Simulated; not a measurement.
## Run report: Co, single-point calculation (part 3 of 3)

Co (P-3m1, 6 atoms in the cell); DFT, PBE, plane waves, PAW, spin-polarised; cutoff 420 eV, 27×27×5 k-mesh, Gaussian smearing of 0.15 eV, collinear spins. The structure derives from an entry of the Crystallography Open Database. Some settings of this run were made unusual or wrong on purpose.

Geometry of the input (Å; fractional positions):
```
-2.4922  0.0000  0.0000
-1.2461  -2.1583  0.0000
0.0000  0.0000  18.1002
Co 0.3333  0.3333  0.6128
Co 0.3333  0.3333  0.1671
Co 0.3333  0.3333  0.3900
Co 0.6667  0.6667  0.0557
Co 0.6667  0.6667  0.2786
Co 0.6667  0.6667  0.5014
```

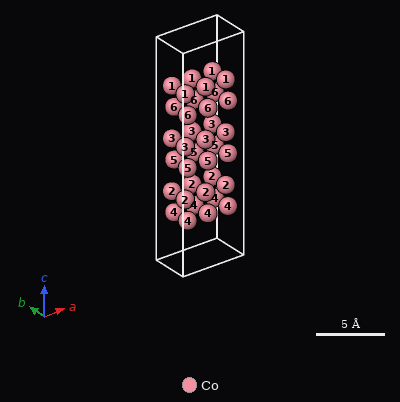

*The structure (spheres-only view of the 3 × 2 repeat of the cell, with the vacuum cut short, seen slightly off an axis; atoms are numbered from 1 in the order of the input). An atom can appear more than once, as a periodic image.*

## The program's output, continued
```
SCF iter  49: F=-30755.479855 eV  HF=-30755.479855 eV  |F-HF|=4.37e-11  |Δ(HF+E_count)|=  2.55e-11  Δρ=1.66e-11 (↑1.12e-11 ↓1.66e-11)  dr2=7.12e-19  dr2_m=2.62e-20  M=9.924 μB ∫|m|=10.963 μB  β_m=0.59  ethr=9.19e-19 (applied; sched 1.00e-12)  ⟨swp⟩=1.1  Hψ=47467  notcnv=0  defer=4446
SCF iter  50: F=-30755.479855 eV  HF=-30755.479855 eV  |F-HF|=3.64e-11  |Δ(HF+E_count)|=  1.09e-11  Δρ=4.39e-12 (↑2.14e-12 ↓4.39e-12)  dr2=2.32e-20  dr2_m=4.04e-21  M=9.924 μB ∫|m|=10.963 μB  β_m=0.80  ethr=9.19e-19 (applied; sched 1.00e-12)  ⟨swp⟩=1.1  Hψ=47895  notcnv=0  defer=4446
SCF iter  51: F=-30755.479855 eV  HF=-30755.479855 eV  |F-HF|=1.09e-11  |Δ(HF+E_count)|=  7.28e-12  Δρ=1.59e-12 (↑1.29e-12 ↓1.59e-12)  dr2=1.05e-20  dr2_m=9.91e-22  M=9.924 μB ∫|m|=10.963 μB  β_m=0.80  ethr=9.19e-19 (applied; sched 1.00e-12)  ⟨swp⟩=1.1  Hψ=47653  notcnv=0  defer=4446
SCF iter  52: F=-30755.479855 eV  HF=-30755.479855 eV  |F-HF|=7.28e-12  |Δ(HF+E_count)|=  7.28e-12  Δρ=1.87e-12 (↑1.43e-12 ↓1.87e-12)  dr2=1.14e-20  dr2_m=2.03e-22  M=9.924 μB ∫|m|=10.963 μB  β_m=0.78  ethr=9.19e-19 (applied; sched 1.00e-12)  ⟨swp⟩=1.1  Hψ=47547  notcnv=0  defer=4446
SCF iter  53: F=-30755.479855 eV  HF=-30755.479855 eV  |F-HF|=2.18e-11  |Δ(HF+E_count)|=  3.64e-11  Δρ=2.16e-12 (↑5.76e-13 ↓2.16e-12)  dr2=5.37e-21  dr2_m=5.95e-22  M=9.924 μB ∫|m|=10.963 μB  ethr=1.00e-12  ⟨swp⟩=9.6  Hψ=168377  notcnv=0
SCF 1 converged in 53 iterations: F = -30755.479855 eV  dr2 = 5.37e-21
  greatest PAW one-centre occupation: 1.001 electrons in one spin orbital (limit 2), on the Co atom at site 3 (counted from 0), in its partial waves of l = 1
at 3 of the mixer's solves, the last at iteration 39, it left a direction of its history that read negative out of its fit and stepped the other way along it
SCF converged after 53 iterations
Magnetization: 9.9245 μB (55.9622 up, 46.0378 down)
Absolute magnetization: 10.9662 μB (∫|ρ↑−ρ↓|, with the PAW one-centre terms)
Spin contamination: 0.2058 ħ² per cell (⟨S²⟩ above its minimum at these occupations)
Per-site moments (μB) at R_I (Å): [(1.795967247176903, 1.0219253819748242), (1.7158800334112811, 1.0219253819748246), (1.6756244280919057, 1.0219253819748242), (1.7959672471769028, 1.0219253819748246), (1.6756244280919057, 1.0219253819748242), (1.7158800334112783, 1.0219253819748242)]
Free energy (F): -30755.479855 eV
Harris-Foulkes:  -30755.479855 eV  (|F-HF|=2.18e-11)
Internal energy: -30755.416728 eV  (E = F + TS)
E sigma→0 (E₀):  -30755.448291 eV
Entropy (-TS):   -0.063128 eV (-10.521 meV/atom)
Fermi energy:    10.976987 eV
--- Per-component energies (eV) ---
  E_band       = -2247.178189
  E_kinetic    = 2717.407446
  E_local      = -77492.857716  (includes V_loc(G=0)·N_el)
  E_nonlocal   = 2729.155669
  E_hartree    = 36980.988817
  E_xc         = -950.788571
  E_vxc        = -1226.631841  (∫ρ·V_xc dr)
  E_paw        = -9093.824605  (= ΣΔE_a)
  E_vpaw       = -2936.229843  (= ΣTr[D̂ρ^β])
  E_aug_tail   = 0.000462  (compensation charges beyond the density's cutoff)
  E_ewald      = 14354.501770
  E_smearing   = -0.063128  (= −TS)
  E_closure    = -0.000000  (closes the sum)
  Σ components = -30755.479855   (vs F -30755.479855, Δ=0.00e0)
--- Forces (eV/Å), atoms counted from 1 ---
  atom   1  Co     0.00000000    -0.00000000    -0.33130694
  atom   2  Co     0.00000000    -0.00000000    -0.45120756
  atom   3  Co    -0.00000000    -0.00000000    -0.21998022
  atom   4  Co    -0.00000000     0.00000000     0.33130694
  atom   5  Co     0.00000000     0.00000000     0.21998022
  atom   6  Co     0.00000000     0.00000000     0.45120756
  max |Σ_I F_I| component: 1.11e-16 eV/Å
--- Stress (GPa, compression-positive) ---
       -2.908012       0.000000       0.000000
       -0.000000      -2.908012      -0.000000
        0.000000      -0.000000      -1.740784
  P = ⅓ Tr σ = -2.5189 GPa (-25.189 kbar)
--- Band table (eV; the first three rows and the last of 694) ---
  k-point 0 ↑: bands = ["-85.1369", "-85.1357", "-85.0780", "-85.0509", "-85.0383", "-85.0381", "-48.5207", "-48.4973", "-48.3955", "-48.3362", "-48.2859", "-48.2472", "-48.2472", "-48.2462", "-48.2462", "-48.2040", "-48.1985", "-48.1985", "-48.1756", "-48.1756", "-48.1276", "-48.1276", "-48.1276", "-48.1276", "2.1627", "2.8324", "3.8729", "4.9580", "5.6033", "5.7636", "8.0379", "8.1278", "8.2104", "8.2636", "8.2636", "8.2759", "8.2843", "8.2843", "8.3414", "8.3414", "8.4676", "8.4676", "8.6024", "8.6024", "8.6611", "8.6611", "9.0833", "9.1202", "9.1202", "9.3616", "9.3616", "9.6665", "9.6665", "9.9039", "9.9039", "10.0217", "10.0217", "10.1044", "10.1044", "10.5228", "11.0063", "15.5763", "17.2084", "19.4957", "20.3578", "24.1777", "24.7134", "29.6886"]
  k-point 1 ↑: bands = ["-85.1369", "-85.1357", "-85.0780", "-85.0509", "-85.0383", "-85.0380", "-48.5207", "-48.4973", "-48.3955", "-48.3362", "-48.2859", "-48.2472", "-48.2472", "-48.2462", "-48.2462", "-48.2040", "-48.1985", "-48.1985", "-48.1756", "-48.1756", "-48.1276", "-48.1276", "-48.1276", "-48.1276", "2.1627", "2.8324", "3.8729", "4.9579", "5.6034", "5.7635", "8.0381", "8.1278", "8.2097", "8.2636", "8.2636", "8.2759", "8.2843", "8.2843", "8.3414", "8.3414", "8.4676", "8.4676", "8.6024", "8.6024", "8.6611", "8.6611", "9.0858", "9.1202", "9.1202", "9.3616", "9.3616", "9.6665", "9.6665", "9.9039", "9.9039", "10.0217", "10.0217", "10.1044", "10.1044", "10.5082", "11.0213", "15.5389", "17.3470", "19.0885", "20.8398", "23.4404", "25.4795", "28.6544"]
  k-point 2 ↑: bands = ["-85.1369", "-85.1357", "-85.0780", "-85.0509", "-85.0383", "-85.0381", "-48.5207", "-48.4973", "-48.3955", "-48.3362", "-48.2859", "-48.2472", "-48.2472", "-48.2462", "-48.2462", "-48.2040", "-48.1985", "-48.1985", "-48.1756", "-48.1756", "-48.1276", "-48.1276", "-48.1276", "-48.1276", "2.1627", "2.8324", "3.8730", "4.9577", "5.6035", "5.7635", "8.0383", "8.1278", "8.2087", "8.2636", "8.2636", "8.2759", "8.2842", "8.2842", "8.3414", "8.3414", "8.4676", "8.4676", "8.6024", "8.6024", "8.6611", "8.6611", "9.0899", "9.1202", "9.1202", "9.3615", "9.3615", "9.6665", "9.6665", "9.9039", "9.9039", "10.0217", "10.0217", "10.1044", "10.1044", "10.4862", "11.0441", "15.4837", "17.6522", "18.5663", "21.6382", "22.5288", "26.4587", "27.6211"]
  k-point 346 ↓: bands = ["-82.9889", "-82.9889", "-82.9748", "-82.9748", "-82.8335", "-82.8335", "-46.4235", "-46.4235", "-46.4096", "-46.3915", "-46.3915", "-46.3905", "-46.3561", "-46.3216", "-46.3109", "-46.3109", "-46.2438", "-46.2438", "-46.2240", "-46.2239", "-46.1989", "-46.1989", "-46.1265", "-46.1265", "8.0155", "8.1231", "8.1231", "8.1885", "8.2850", "8.2964", "8.2964", "8.3373", "8.3412", "8.7344", "8.7344", "9.3093", "9.3093", "9.4925", "9.4925", "9.8286", "9.8297", "10.0107", "10.0107", "10.6314", "10.6806", "10.9750", "11.4467", "11.7662", "11.7662", "11.8817", "11.9322", "11.9322", "12.0194", "12.0194", "16.4436", "17.0125", "17.0125", "17.1433", "17.1433", "17.1490", "17.6244", "17.6244", "18.1713", "19.3773", "20.6203", "20.6203", "20.7663", "21.7662"]
```

## Outcome

| quantity | value |
| --- | --- |
| outcome | converged |
| space group (tolerance 0.01 Å) | P-3m1 (164) |
| electrons treated | 102 |
| free energy | −30755.4799 eV |
| Fermi energy | 10.977 eV |
| gap on the k-point mesh | none (metallic) |
| net moment of the cell | 9.92 μB |
| integrated absolute moment | 10.97 μB |
| pressure | −2.52 GPa |
| largest force (length of the vector) | 0.451 eV/Å |
| wall time | 3.2 min (CPU time 6.4 min) |
| peak memory | 2.8 GiB |

## Remarks

The input was spoiled on purpose: an extremely tight threshold (`scf.convergence.dr2_threshold`). The threshold was met all the same, at the cost of more iterations.

Hardware used for the timed run behind this: 2 threads of AMD EPYC 9R45 (Zen 5). The host was shared with other jobs. The program was a development build.
